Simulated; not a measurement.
# Calculations on ZnS

Part 1: Relaxation

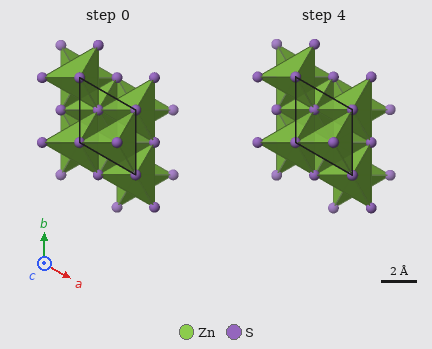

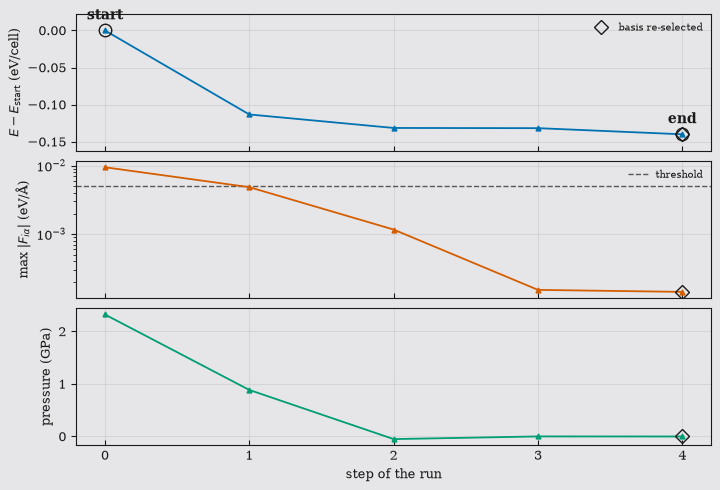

First and last geometry of a relaxation of solid ZnS (set up in P6_3mc), with the history of the run. A polyhedral model of the cell of the calculation, seen along the c axis.

Method: DFT PBE, scalar-relativistic, plane waves, PAW. (plane-wave cutoff 420 eV; k-point mesh 12 × 12 × 1; occupations gaussian; smearing width 0.02 eV; no spin polarisation; cell and atoms relaxed; force threshold 0.005 eV/Å; at most 80 steps)

Did the run converge, and what did it change?

It converged. Over 3 accepted moves (4 points after the start) the energy falls by 0.140 eV per cell of the calculation. The largest force component left free by the constraints goes from 0.0095 to 0.00014 eV/Å. The pressure goes from 2.32 to 0.00 GPa. At 1 point the geometry stayed and the basis and grid were re-selected for the new cell (energy shift of 8.3 meV per cell of the calculation at most each time). No atom moves by more than 0.005 Å relative to the cell. The drawn cell changes as follows: a = b 3.807 → 3.849 Å (+1.1 %), c 49.828 → 50.308 Å (+1.0 %); the volume changes by +3.2 %. Near-neighbour distances that change, for instance: S–Zn 2.336 → 2.361 Å. The space group stays P6_3mc (No. 186).

Part 2: Dynamics

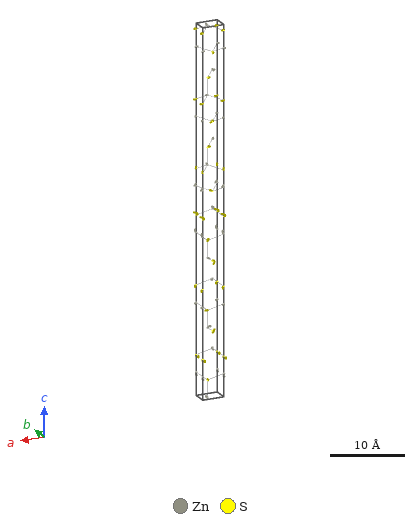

First-principles dynamics of a 32-atom cell of ZnS (set up in P6_3mc), 114 fs long. It starts from the last geometry of an earlier run, with fresh velocities. Lines trace each atom's path, in the colour of its element; spheres stand at the starting positions. Seen from a free direction in the simulation cell.

Computed with an electronic-structure code, DFT PBE, scalar-relativistic, plane waves, PAW. Set-up: plane-wave cutoff 420 eV; k-point mesh 3 × 3 × 1; Fermi-Dirac smearing 0.103 eV; volume 1.06 times that of the reference cell; Langevin thermostat (NVT); set temperature 1200 K; time step 3 fs; friction 0.02 per fs.

Input file:
```yaml
crystal:
  lattice:
    - [3.9240838351, 0.0, 0.0]
    - [-1.9620419176, 3.3983562878, 0.0]
    - [0.0, 0.0, 51.2942519253]
  atoms:
    - { symbol: Zn, position: [0.3333333333, 0.6666666667, 0.5000025999] }
    - { symbol: Zn, position: [0.3333333333, 0.6666666667, 0.874961309] }
    - { symbol: Zn, position: [0.6666666667, 0.3333333333, 0.1875197167] }
    - { symbol: Zn, position: [0.0, 0.0, 0.4374378952] }
    - { symbol: Zn, position: [0.3333333333, 0.6666666667, 0.125039257] }
    - { symbol: Zn, position: [0.6666666667, 0.3333333333, 2.5999e-06] }
    - { symbol: Zn, position: [0.6666666667, 0.3333333333, 0.625039257] }
    - { symbol: Zn, position: [0.0, 0.0, 0.2500002573] }
    - { symbol: Zn, position: [0.0, 0.0, 0.9374378952] }
    - { symbol: Zn, position: [0.6666666667, 0.3333333333, 0.8124808596] }
    - { symbol: Zn, position: [0.3333333333, 0.6666666667, 0.6875197167] }
    - { symbol: Zn, position: [0.0, 0.0, 0.7500002573] }
    - { symbol: Zn, position: [0.6666666667, 0.3333333333, 0.374961309] }
    - { symbol: Zn, position: [0.0, 0.0, 0.5625736096] }
    - { symbol: Zn, position: [0.3333333333, 0.6666666667, 0.3124808596] }
    - { symbol: Zn, position: [0.0, 0.0, 0.0625736096] }
    - { symbol: S, position: [0.6666666667, 0.3333333333, 0.0469404596] }
    - { symbol: S, position: [0.0, 0.0, 0.1094187017] }
    - { symbol: S, position: [0.3333333333, 0.6666666667, 0.3593394932] }
    - { symbol: S, position: [0.6666666667, 0.3333333333, 0.4218200596] }
    - { symbol: S, position: [0.6666666667, 0.3333333333, 0.6718978903] }
    - { symbol: S, position: [0.3333333333, 0.6666666667, 0.5469404596] }
    - { symbol: S, position: [0.6666666667, 0.3333333333, 0.8593394932] }
    - { symbol: S, position: [0.0, 0.0, 0.4842923667] }
    - { symbol: S, position: [0.0, 0.0, 0.9842923667] }
    - { symbol: S, position: [0.0, 0.0, 0.7968590413] }
    - { symbol: S, position: [0.3333333333, 0.6666666667, 0.7343784832] }
    - { symbol: S, position: [0.0, 0.0, 0.2968590413] }
    - { symbol: S, position: [0.3333333333, 0.6666666667, 0.9218200596] }
    - { symbol: S, position: [0.0, 0.0, 0.6094187017] }
    - { symbol: S, position: [0.3333333333, 0.6666666667, 0.1718978903] }
    - { symbol: S, position: [0.6666666667, 0.3333333333, 0.2343784832] }
basis:
  ecutwfc: 420
kpoints:
  mp_grid: { grid: [3, 3, 1], shift: [0.0, 0.0, 0.0] }
hamiltonian:
  xc: pbe
scf:
  occupations: { method: fermi_dirac, width: 0.1034 }
  lower_state_search: "off"
  convergence: { dr2_threshold: 1.0e-07 }
output:
  forces: true
  stress: true
md:
  timestep: 3.0
  n_steps: 38
  ensemble: nvt_langevin
  temperature: 1200.0
  initial_velocities: maxwell_boltzmann
  seed: 40240
  friction: 0.02
```

Command:
```bash
dft run input.yaml --threads 4 --pin off --max-ram 9216MiB --backend cpu --events-out ev --progress --plain --runs-dir out
```

**Describe the motion.**

Root-mean-square distances from the starting positions over the second half, with the common drift of all atoms taken out: S 0.40 Å, Zn 0.38 Å. The run lasts only 114 fs, too short to tell vibration from diffusion. Over the second half the temperature averages 1345 K (spread ±175 K). The temperature is still climbing (1010 K in the second quarter, 1454 K in the last), so the run isn't equilibrated. The potential energy still changes at the end, so equilibrium isn't shown. The potential energy in the second half lies on average 120 meV per atom above the first frame. The mean pressure there is −0.7 GPa.

The run took 20 min on 4 threads of Intel(R) Xeon(R) Processor @ 2.50GHz (Skylake/Cascade Lake) (shared host), peak memory 2.7 GiB.

Part 3: Dynamics

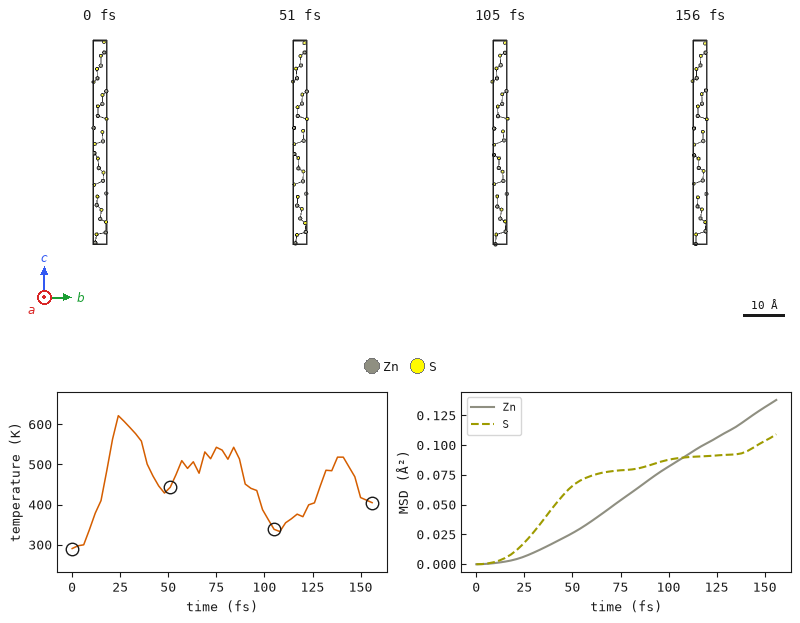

Molecular dynamics of a 32-atom cell of ZnS, 156 fs long. It starts from the last geometry of an earlier run, with fresh velocities. Frames and the history of the run. Style: ball-and-stick. Shown: the simulation cell, along the a axis. Bonds to atoms that aren't drawn are left out.

Level of theory: DFT PBE, scalar-relativistic, plane waves, PAW. Settings: plane-wave cutoff 420 eV; k-point mesh 3 × 3 × 1; Fermi-Dirac smearing 0.0259 eV; volume 1.03 times that of the reference cell; Langevin thermostat (NVT); set temperature 300 K; time step 3 fs; friction 0.02 per fs.

Question: What do the frames and curves show?

Answer: Root-mean-square distances from the starting positions over the second half, with the common drift of all atoms taken out: Zn 0.31 Å, S 0.30 Å. That is small against the typical shortest distance between atoms in the first frame, about 2.2 Å: the atoms vibrate about their sites and the arrangement holds. The mean temperature in the second half is 436 K (standard deviation 63 K). That is above the set 300 K, because the structure releases potential energy faster than the thermostat removes it. The potential energy in the second half lies on average 108 meV per atom below the first frame. The mean pressure there is −0.5 GPa.

Cost: 23 min on 4 threads of Intel(R) Xeon(R) Processor @ 2.50GHz (Skylake/Cascade Lake) (shared host), peak memory 2.6 GiB.
